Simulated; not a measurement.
Input file:

```
crystal:
  lattice:
    - [-2.0155992981, -6.0467978943, -5.3802048056]
    - [6.0467978943, -2.0155992981, 5.3802048056]
    - [-6.0467978943, 2.0155992981, 5.3802048056]
  atoms:
    - { symbol: Fe, position: [0.402177254, 0.5906612897, 0.7857005968], spin: 4.0 }
    - { symbol: Zr, position: [0.2043049898, 0.8006769775, 0.407494826] }
    - { symbol: Zr, position: [-0.0145137992, -0.0114232813, -0.0054110449] }
    - { symbol: Zr, position: [0.5953050678, 0.4037855666, 0.1953744316] }
    - { symbol: Zr, position: [0.8141329029, 0.2097327518, 0.6020899337] }
    - { symbol: Zr, position: [0.5047100955, 0.2524192436, 0.7451431025] }
    - { symbol: Zr, position: [0.294863818, 0.4410407459, 0.3466860126] }
    - { symbol: Zr, position: [0.1113343498, 0.65718508, 0.9573202138] }
    - { symbol: Zr, position: [0.6882462549, 0.0465686438, 0.1448083646] }
    - { symbol: Zr, position: [0.8997904893, 0.8510130151, 0.5501948123] }
    - { symbol: O, position: [0.3955400341, 0.3934252316, 0.5931798319] }
    - { symbol: O, position: [0.1994474784, 0.598200764, 0.2102268472] }
    - { symbol: O, position: [-0.0066772379, 0.7938510357, 0.7975855083] }
    - { symbol: O, position: [0.6001002972, 0.2113538123, 0.9977020087] }
    - { symbol: O, position: [0.8062628931, 1.0048682756, 0.399499821] }
    - { symbol: O, position: [0.8093546756, 0.4018256432, 0.7997774025] }
    - { symbol: O, position: [0.5957443569, 0.6019134546, 0.3973653981] }
    - { symbol: O, position: [0.402663013, 0.8174372767, 0.0169324585] }
    - { symbol: O, position: [-0.009815184, 0.1910430161, 0.1913665206] }
    - { symbol: O, position: [0.2038150745, 0.0022174161, 0.6051376612] }
    - { symbol: O, position: [0.4924778002, 0.471284347, 0.9388817007] }
    - { symbol: O, position: [0.3083481399, 0.6464056194, 0.5740016525] }
    - { symbol: O, position: [0.0999900225, 0.8505496244, 0.1564094557] }
    - { symbol: O, position: [0.6996287307, 0.2570360334, 0.349540096] }
    - { symbol: O, position: [0.8998315585, 0.0514892956, 0.7506663328] }
    - { symbol: O, position: [0.504582075, 0.0511098932, 0.5494981373] }
    - { symbol: O, position: [0.2950174675, 0.245527263, 0.1455367029] }
    - { symbol: O, position: [0.1198335883, 0.4579209285, 0.7525905824] }
    - { symbol: O, position: [0.6755695322, 0.8332550097, 0.9359812306] }
    - { symbol: O, position: [0.8997933952, 0.6500947542, 0.3492912652] }
  host:
    lattice:
      - [-2.0155992981, 2.0155992981, 5.3802048056]
      - [2.0155992981, -2.0155992981, 5.3802048056]
      - [2.0155992981, 2.0155992981, -5.3802048056]
    atoms:
      - { symbol: Zr, position: [0.0, 0.0, 0.0] }
      - { symbol: Zr, position: [0.75, 0.25, 0.5] }
      - { symbol: O, position: [0.7988187034, 0.7988187034, 0.0] }
      - { symbol: O, position: [0.2011812966, 0.2011812966, 0.0] }
      - { symbol: O, position: [0.9511812966, 0.4511812966, 0.5] }
      - { symbol: O, position: [0.5488187034, 0.0488187034, 0.5] }
total_charge: 1
basis:
  ecutwfc: 420
  xc_grid: 2
kpoints:
  mp_grid: { grid: [2, 2, 2], shift: [0.5, 0.5, 0.5] }
hamiltonian:
  xc: pbe
scf:
  occupations: { method: gaussian, width: 0.01 }
output:
  forces: true
  stress: false
  eigenvalues: true
  populations: true
  charged_corrections:
    defect_position: [0.4, 0.6, 0.8]
    epsilon: [[18.1445, 0.0, 0.0], [0.0, 18.1445, 0.0], [0.0, 0.0, 14.8042]]
  write_density: true
  write_potential: true
  elf: true
  volumetric_format: npy
magnetization:
  spin_polarized: true
relax:
  adjacent_minimum: "off"
  f_tol: 0.025
  max_steps: 45
```

Run with:

```sh
dft run input.yaml --threads 4 --pin off --max-ram 10240MiB --backend cpu --events-out ev --progress --plain --runs-dir out
```

The fields are those of the run's last geometry, not of the input's.

Spin-polarised.

All numbers below come from DFT PBE, scalar-relativistic, plane waves, PAW.

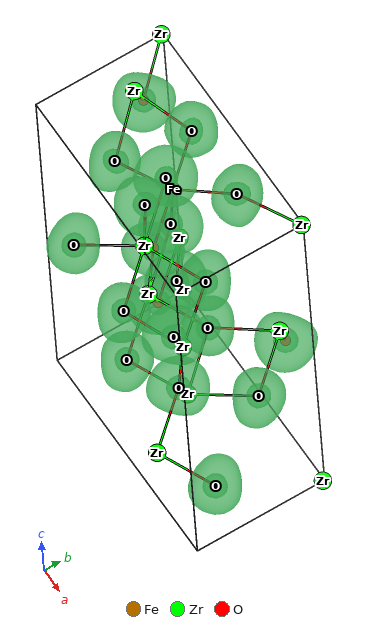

Zr₉FeO₂₀ (cell charge +1, with a compensating background) (cell with a defect). Isosurface of the ELF at 0.7 (green), seen slightly off an axis. Core shells and regions of very low density are left out. Sticks mark near contacts.

In a PAW calculation such maps are meaningful between the atoms, not at the nuclei.

Where are the electrons localised?

Answer. At this value the surface marks out 20 regions wrapped around O (the valence shell of each), counted in one cell of 30 atoms. Any copies at cell faces, edges or corners count once. Profiles from the grid: Fe–O (1.92 Å): the ELF peaks at about 0.80 in the valence shell of O, 0.6 Å from its nucleus, and is about 0.25 at the midpoint; no shared electron pair shows on this line. Zr–O (2.04 Å): the ELF peaks at about 0.80 in the valence shell of O, 0.6 Å from its nucleus, and drops to about 0.25 between the two atoms (no shared electron pair shows on this line).

Metal or insulator at this level of theory?

Answer. It is gapped, with a Kohn–Sham gap of 1.1 eV on the k-point mesh, an upper bound to the gap of this method.

The PBE relaxation behind this (30 atoms in its input) needed 3.8 min of wall time on 4 threads of Intel Xeon Platinum 8488C (Sapphire Rapids), with a peak memory of 1.8 GiB. The machine was shared, and the program was a development build.
